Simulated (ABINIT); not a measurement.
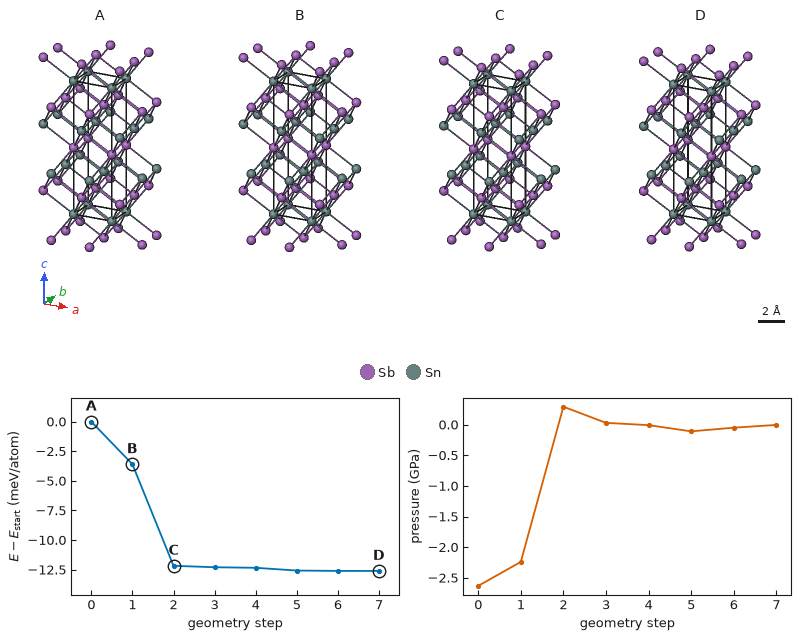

Frames of a relaxation of solid SnSb (set up in R-3m), marked on the history of the run. The picture is a ball-and-stick view of the conventional cell (3 times the calculation's cell), seen slightly off an axis. Lengths and directions refer to the drawn axes.

The run lets cell and atoms move.

The calculation used Kohn-Sham DFT of a periodic cell, LDA, HGH LDA in ABINIT.

Input file:
```
pp_dirpath "./"
pseudos "Sb.hgh, Sn.hgh"

acell 4.3536877278 4.3536877278 4.3536877278 Angstrom
rprim
     0.4946185433     0.2855681491     0.8208552423
    -0.4946185433     0.2855681491     0.8208552423
     0.0000000000    -0.5711362982     0.8208552423
ntypat 2
znucl 51 50
natom 2
typat 1 2
xred
     0.5000000000     0.5000000000     0.5000000000
     0.0000000000     0.0000000000     0.0000000000
chkprim 0
chksymtnons 0
tolsym 1.0e-6

ecut 16.0

kptopt 1
ngkpt 8 8 8
nshiftk 1
shiftk 0.0 0.0 0.0

ixc 7

nband 9
occopt 3
tsmear 0.05 eV

nstep 100
tolvrs 1.0e-10

iomode 3
prtwf 0
prtden 0
prteig 0
prtebands 0
enunit 2

ionmov 2
ntime 60
tolmxf 5.0e-5
optcell 2
dilatmx 1.08
ecutsm 0.5
```

Launched with:
```bash
abinit run.abi > log 2>&1
```

Q: What happens along the run?

A: The atoms keep their places relative to the cell (all moves are under 0.005 Å). The drawn cell changes as follows: a = b 4.307 → 4.261 Å (−1.1 %), c 10.721 → 10.436 Å (−2.7 %); the volume changes by −4.7 %. Near-neighbour distances that change, for instance: Sb–Sn 3.062 → 3.013 Å. The space group (tolerance 0.01 Å) goes from R-3m (No. 166) to Fm-3m (No. 225). After 7 geometry steps the energy has fallen by 12.6 meV per atom. All forces vanish by symmetry, so only the cell relaxes. Pressure: −2.63 GPa at the start and 0.00 GPa at the end. From step 0 to 1: volume −0.8 %, energy −3.6 meV per atom. From step 1 to 2: volume −4.4 %, energy −8.6 meV per atom. From step 2 to 7: volume +0.5 %, energy −0.4 meV per atom.

Cost: the LDA cell relaxation behind this (2 atoms in its input) took 98 s on one thread of Arm Neoverse V2. The host was shared with other jobs.
